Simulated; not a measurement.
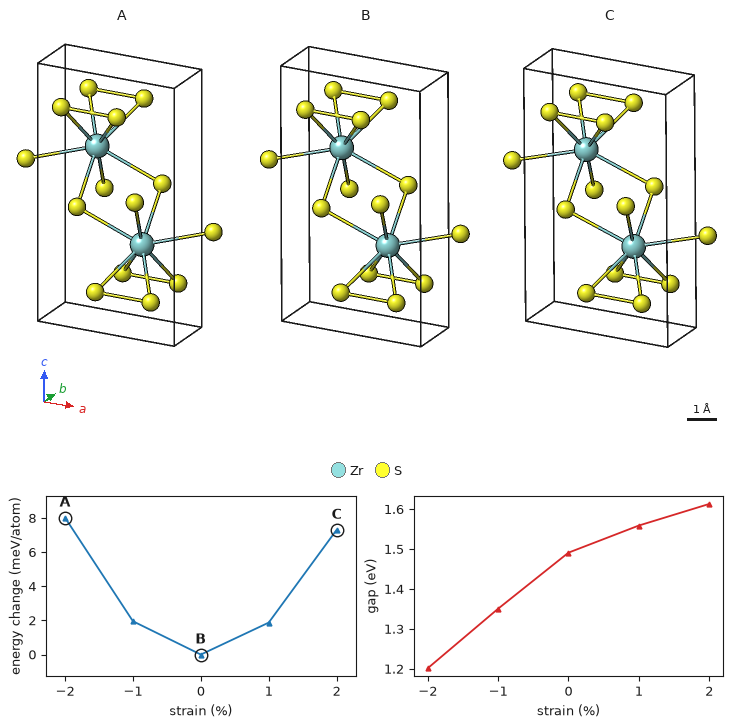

Members of a series of calculations on crystalline ZrS3 (set up in P2_1/m), marked on the first curve. A ball-and-stick model of the cell of the calculation, seen slightly off an axis.

The calculation used DFT r2SCAN, scalar-relativistic, plane waves, PAW. (plane-wave cutoff 500 eV; k-point mesh 6 × 8 × 4; occupations gaussian; smearing width 0.02 eV; no spin polarisation)

> Describe the series.

Biaxial strain in the a–b plane, c and atoms relaxed. A (strain −2.0 %): energy change 8.0 meV/atom, volume 21.06 Å³ per atom, gap 1.20 eV. B (strain 0.0 %): energy change 0.0 meV/atom, volume 21.69 Å³ per atom, gap 1.49 eV. C (strain 2.0 %): energy change 7.3 meV/atom, volume 22.32 Å³ per atom, gap 1.61 eV. The rest compares A with C. The volume changes by +6.0 %, with a 5.081 → 5.289 Å (+4.1 %), b 3.577 → 3.723 Å (+4.1 %), c 9.346 → 9.152 Å (−2.1 %), β 97.2° → 97.7°. Some distances before and after: S–Zr 2.703 → 2.785 Å, S–Zr 2.605 → 2.619 to 2.634 Å.

Limits of the set-up: without a dispersion correction the spacing of layers or molecules that only dispersion holds together is unreliable.

Wall-clock times with 8 atoms in the input, where recorded: r2SCAN single point, 23 s; r2SCAN cell relaxation (4 runs), 1.9 to 2.5 min each. They ran on 2 threads of Arm Neoverse V2. The times give a sense of scale, and aren't a controlled comparison. The hosts were shared, and the program was a development build.
